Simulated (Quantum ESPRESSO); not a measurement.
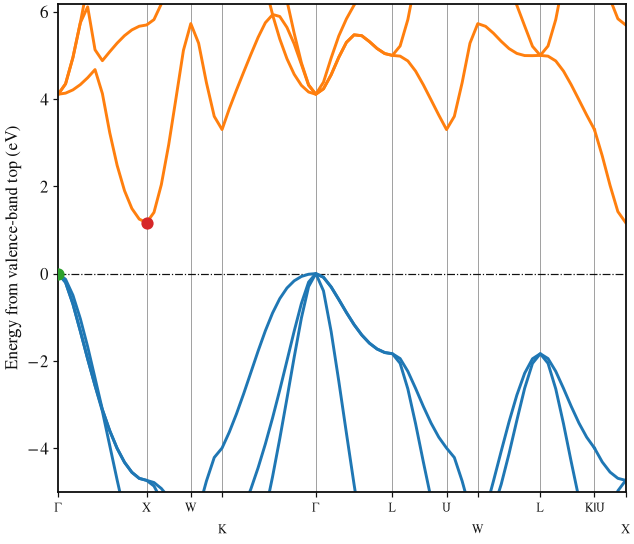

Describe the figure.

Band structure of antifluorite-type Be₂C, space group Fm-3m (No. 225), 3 atoms in the primitive cell (cubic a = 4.330 Å). Quantum ESPRESSO; PBE, JTH 2.0 PBE, no spin polarisation, no spin-orbit coupling, 8×8×8 k mesh, 490 eV cutoff, Fermi-Dirac smearing of 0.05 eV. Energies are counted from the top of the valence band.

The bands leave a gap. The gap along this path is 1.17 eV and indirect, from the valence-band top at Γ to the conduction-band bottom at X; the smallest direct gap is 4.11 eV, at Γ. Three bands meet at the valence-band top at Γ: it is triply degenerate (spin aside). The direct gaps are 7.30 eV at U, 6.83 eV at L and 4.11 eV at Γ.

LDA, GGA and most meta-GGA functionals understate gaps.

Run time: the Quantum ESPRESSO run behind this (3 atoms in its input) took 1.9 min on one thread of Arm Neoverse V2. The host was shared with other jobs, which can slow a run. Quantum ESPRESSO was version 7.5.
